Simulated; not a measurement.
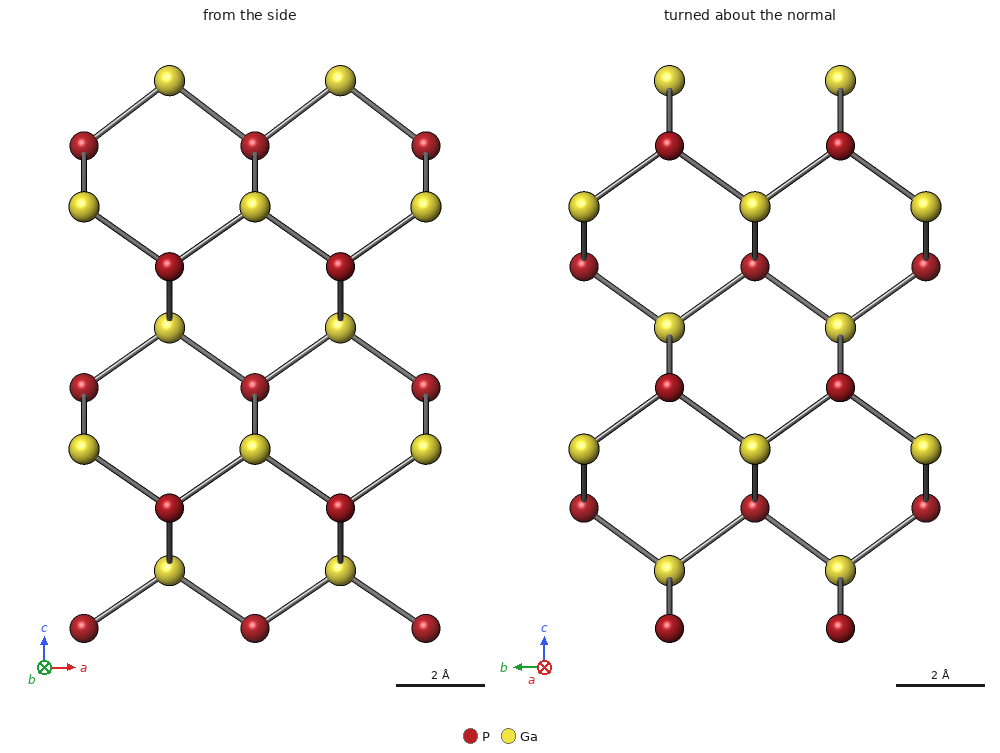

A ball-and-stick picture of a periodic slab, seen from the side and turned about the normal. The surface normal points up in side views; the vacuum is left out. 2×2 cells are drawn in the plane, with atoms at the edges repeated.

The cell holds 5 Ga, 5 P. The slab was cut from bulk GaP (F-43m).

Name the terminations.

The top face ends in Ga, the bottom face in P. The faces differ, so the slab can carry a dipole.

How thick is it?

About 12 Å from the lowest to the highest atom.

What is the order of the atomic planes, starting from the top?

Ten planes: Ga / P / Ga / P / Ga / P / Ga / P / Ga / P.

On which plane does the slab lie?

(1 0 0).

All computed values are from the program, DFT PBE, scalar-relativistic, plane waves, PAW. Settings: an energy cutoff of 420 eV, a 7×7×1 grid in reciprocal space, Gaussian smearing of 0.05 eV, no spin polarisation.

Predict the work functions of both surfaces.

4.80 eV at the top and 6.25 eV at the bottom.

The structure comes from a structure based on an entry of the Crystallography Open Database, from which, or from its relaxed cell, a slab was cut. The atoms were relaxed in a fixed cell with DFT PBE, scalar-relativistic, plane waves, PAW.

Time and hardware: the PBE relaxation behind this (10 atoms in its input) needed 2.8 min of wall time on one thread of Arm Neoverse V2, with a peak memory of 0.66 GiB. Command: `dft run input.yaml --threads 1 --pin off --max-ram 2560MiB --backend cpu --events-out ev --progress --plain --runs-dir out`. The host was shared with other jobs. The program was a development build.
